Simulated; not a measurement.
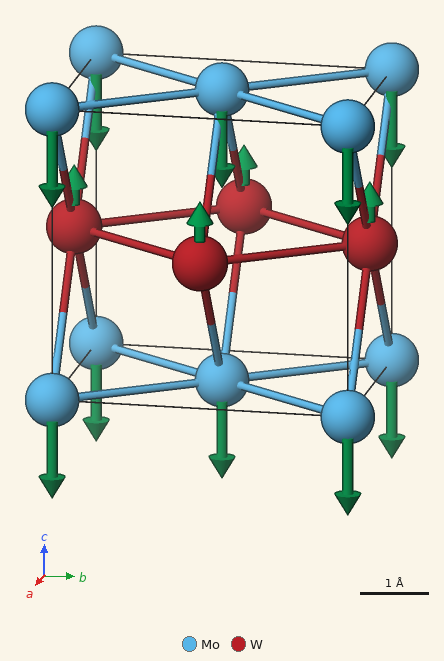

One vibrational mode of solid MoW at the zone centre. Displacements are drawn as green arrows; their common scale and sign are arbitrary. Style: ball-and-stick. Shown: the conventional cell (2 times the calculation's cell), slightly off an axis. Lengths and directions refer to the drawn axes.

Computed with DFT PBE, scalar-relativistic, plane waves, PAW.

The input:
```yaml
crystal:
  lattice:
    - [1.5858281113, -2.2450579495, 0.0]
    - [1.5858281113, 2.2450579495, 0.0]
    - [0.0, 0.0, 4.4865839779]
  atoms:
    - { symbol: Mo, position: [0.0, 0.0, 0.0] }
    - { symbol: W, position: [0.5, 0.5, 0.5] }
basis:
  ecutwfc: 420
kpoints:
  mp_grid: { grid: [24, 24, 12] }
hamiltonian:
  xc: pbe
scf:
  occupations: { method: fermi_dirac, width: 0.15 }
output:
  eigenvalues: true
phonons:
  method: dfpt
  eigenvectors: true
```

Command:
```bash
dft run input.yaml --threads 1 --pin off --max-ram 2560MiB --backend cpu --events-out ev --progress --plain --runs-dir out
```

The frequencies depend somewhat on the k-mesh and the smearing.

Give the symmetry, activity and frequency of this mode.

Answer. This is the B₁u mode at 241 cm⁻¹, the highest optical level, infrared-active by symmetry. The Mo sublattice moves against the W sublattice, along c; the kinetic energy is shared as Mo 66 %, W 34 %. In this calculation the crystal has no gap, so free carriers would screen its infrared response.

Cost: a run of the PBE phonon calculation behind this took 7.9 min of wall time on one thread of Arm Neoverse V2, with a peak memory of 1.6 GiB. The host was shared with other jobs. The program was a development build.
